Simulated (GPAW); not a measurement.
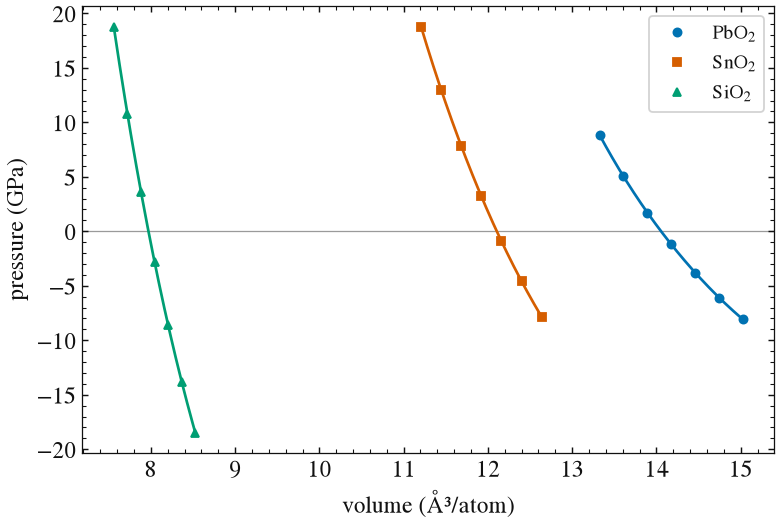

Plotted: pressure against volume, with one curve for each compound, for PbO₂, SiO₂ and SnO₂ (all in space group P4_2/mnm (No. 136)).

How it was computed, with GPAW 26.7.0: PAW DFT in plane waves, on a grid or in atomic orbitals, no spin polarisation; energies at scaled volumes of the given cell, shape and fractions fixed, counted from the fit's minimum, third-order Birch-Murnaghan fit. Level: PBEsol.

occupations Fermi–Dirac; smearing width 0.05 eV; potentials PAW data sets made by gpaw setup for the functional; wave cutoff 800 eV.

Settings that differ: PbO2: k mesh 6×6×8; SnO2: k mesh 6×6×8; SiO2: k mesh 6×6×10.

Order the curves by fitted equilibrium volume, smallest first.

Answer. SiO₂ 7.978, SnO₂ 12.115, PbO₂ 14.067 Å³/atom.

Order the curves by fitted bulk modulus, smallest first.

Answer. PbO₂ 143.0, SnO₂ 202.1, SiO₂ 316.0 GPa.

For PbO₂: how does the pressure vary with volume?

Answer. It falls from 8.84 GPa at volume 13.32 Å³/atom to −8.09 GPa at 15.03 Å³/atom, and changes sign near 14.06 Å³/atom.

Keep in mind: spin-orbit coupling left out, heavy elements (PbO2); the atomic fractions, and in a volume scan the shape, are frozen while scaling, which makes layered, chain and framework solids too stiff.

Run times: 3 timed runs behind this (PBEsol equation of state; inputs of 6 atoms) took 5.1 to 6.1 min of wall time each, on 4 MPI ranks of various Arm Neoverse and Intel Xeon processors. The hosts were shared, so the times are rough.
